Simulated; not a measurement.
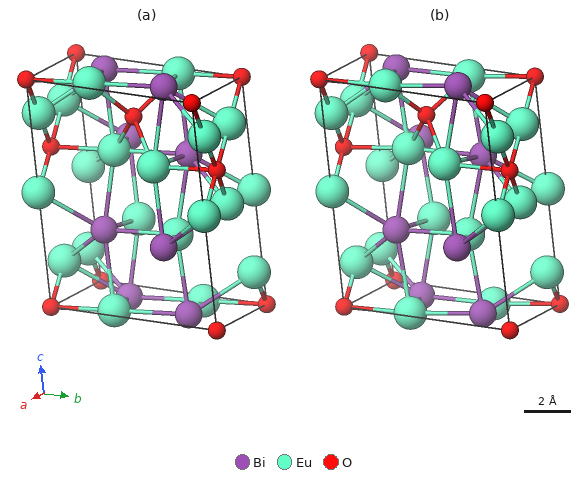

The structure of a defect cell of composition Eu4Bi2O before (left) and after (right) a relaxation, at one scale.

The picture is a ball-and-stick view of the cell of the calculation, reduced to other axes, seen slightly off an axis. Lengths and directions refer to the drawn axes.

Atoms near the defect were shaken at random by about 0.04 Å in each direction, so part of the fall in energy undoes that.

These are results of DFT PBE+U, scalar-relativistic, plane waves, PAW, not measurements.

Input file:
```yaml
crystal:
  lattice:
    - [-5.008893319, -5.008893319, 0.0]
    - [-2.5044466595, -2.5044466595, 8.7211614842]
    - [-10.017786638, 5.008893319, 0.0]
  atoms:
    - { symbol: Bi, position: [0.0273174767, 0.27869838, 0.6666666667] }
    - { symbol: Bi, position: [0.6939841433, 0.27869838, 0.3333333333] }
    - { symbol: Bi, position: [0.36065081, 0.27869838, 0.0] }
    - { symbol: Bi, position: [0.3060158567, 0.72130162, 0.6666666667] }
    - { symbol: Bi, position: [0.9726825233, 0.72130162, 0.3333333333] }
    - { symbol: Bi, position: [0.63934919, 0.72130162, 1.0] }
    - { symbol: Eu, position: [0.4963700627, -0.0080671143, 0.4998919424], spin: 7.4 }
    - { symbol: Eu, position: [0.1666666667, 0.0, 0.1666666667], spin: 7.4 }
    - { symbol: Eu, position: [0.8278575649, -0.0002893914, 0.8393229118], spin: 7.4 }
    - { symbol: Eu, position: [0.329040675, 0.0046688282, 0.8343798711], spin: 7.4 }
    - { symbol: Eu, position: [0.9977676838, -0.0001423449, 0.496475058], spin: 7.4 }
    - { symbol: Eu, position: [0.6666666667, 0.0, 0.1666666667], spin: 7.4 }
    - { symbol: Eu, position: [0.8321752276, 0.6593127513, 0.6691979567], spin: 7.56 }
    - { symbol: Eu, position: [0.4993037848, 0.668059097, 0.3333333333], spin: 7.56 }
    - { symbol: Eu, position: [0.1659704515, 0.668059097, 1.0], spin: 7.56 }
    - { symbol: Eu, position: [0.4925006145, 0.3305037091, 0.6733710656], spin: 7.56 }
    - { symbol: Eu, position: [0.1673628818, 0.331940903, 0.3333333333], spin: 7.56 }
    - { symbol: Eu, position: [0.8340295485, 0.331940903, 0.0], spin: 7.56 }
    - { symbol: O, position: [0.3333333333, 0.0, 0.3333333333] }
    - { symbol: O, position: [1.0, 0.0, 0.0] }
    - { symbol: O, position: [0.929329814, 0.4956070848, 0.1610247349] }
basis:
  ecutwfc: 420
  xc_grid: 2
kpoints:
  mp_grid: { grid: [4, 4, 4], shift: [0.0, 0.0, 0.0] }
hamiltonian:
  xc: pbe
  hubbard: { sites: [{ species: Eu, l: f, u_eff: 6.0 }] }
scf:
  occupations: { method: gaussian, width: 0.05 }
  lower_state_search: "off"
output:
  forces: true
  stress: false
  eigenvalues: true
  populations: true
  write_density: true
  write_potential: true
  elf: true
  volumetric_format: npy
magnetization:
  spin_polarized: true
relax:
  adjacent_minimum: "off"
  f_tol: 0.03
  max_steps: 40
```

Command:
```bash
dft run input.yaml --threads 8 --pin off --max-ram 14336MiB --backend cpu --events-out ev --progress --plain --runs-dir out
```

Q: Summarise the run.

A: The run was cut off at its time limit before it had confirmed the relaxation, so the last structure need not be the relaxed one. The largest move is that of Eu18, 0.19 Å roughly along [−1 1 −1]. By element the largest moves are Eu 0.19 Å, Bi 0.12 Å, O 0.10 Å. The cell stays as it was. Near-neighbour distances that change, for instance: Eu15–O21 2.852 → 2.615 Å, Eu18–O21 2.880 → 2.680 Å, Eu17–O21 2.887 → 2.702 Å, Eu9–Eu10 3.551 → 3.387 Å. Among the angles between lasting bonds that change: Bi2–Eu16–Bi3 165.4° → 160.1°, Eu14–O19–Eu17 180.0° → 175.4°, Bi5–Eu13–Bi6 162.6° → 158.4°. Over 1 geometry step the energy falls by 1.168 eV per cell of the calculation. The largest force component goes from 0.95 to 0.86 eV/Å. The run took 24 min on 8 threads of Intel(R) Xeon(R) Platinum 8488C (Sapphire Rapids), on a shared host, peak memory 12 GiB.

Limits of the set-up: the periodic images lie only 7.1 Å apart, so the values are limited by the cell's size.
